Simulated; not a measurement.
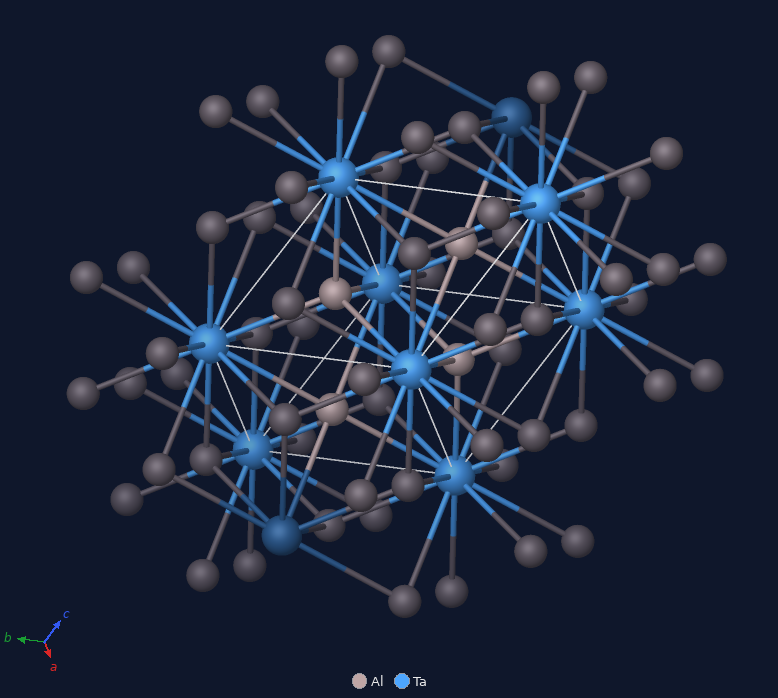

The crystal in a ball-and-stick representation, seen from a general direction. The wireframe shows the simulation cell. The first bonded neighbours in the surrounding cells are also shown, in fainter colours.

The program read this input:
```yaml
crystal:
  lattice:
    - [-2.1850157655, 2.1850157655, 4.1230869261]
    - [2.1850157655, -2.1850157655, 4.1230869261]
    - [2.1850157655, 2.1850157655, -4.1230869261]
  atoms:
    - { symbol: Al, position: [0.75, 0.25, 0.5] }
    - { symbol: Al, position: [0.25, 0.75, 0.5] }
    - { symbol: Al, position: [0.5, 0.5, 0.0] }
    - { symbol: Ta, position: [0.0, 0.0, 0.0] }
basis:
  ecutwfc: 420
kpoints:
  mp_grid: { grid: [14, 14, 14] }
hamiltonian:
  xc: pbesol
scf:
  occupations: { method: gaussian, width: 0.1 }
output:
  forces: true
  stress: true
  eigenvalues: true
```
Run as:
```sh
dft run input.yaml --threads 1 --pin off --max-ram 1331MiB --backend cpu --events-out ev --progress --plain --runs-dir out
```

The numbers come from DFT PBEsol, scalar-relativistic, plane waves, PAW, using plane waves up to 420 eV, a 14×14×14 mesh of k-points, Gaussian smearing of 0.1 eV, no spin polarisation.

### Does it come out as a metal, or with a gap?

A metal: bands cross the Fermi level.

### State the hydrostatic pressure.

The computed pressure is -18.3 GPa (stretched: it would shrink). The stress isn't hydrostatic: its largest component is 23.9 GPa in size.

Source of the structure: a structure listed in the Materials Project, with elements exchanged, so it need not be a known form of the compound. The cell was then strained or its atoms displaced on purpose. It was run through an electronic-structure code as a DFT input.

At this level of theory the cell isn't at rest (stretched, at -18 GPa), so its distances can differ from those at equilibrium, the more so the softer the solid.

The PBEsol single point behind this (4 atoms in its input) took 25 s of wall time on one thread (processor not recorded). The program was a development build.
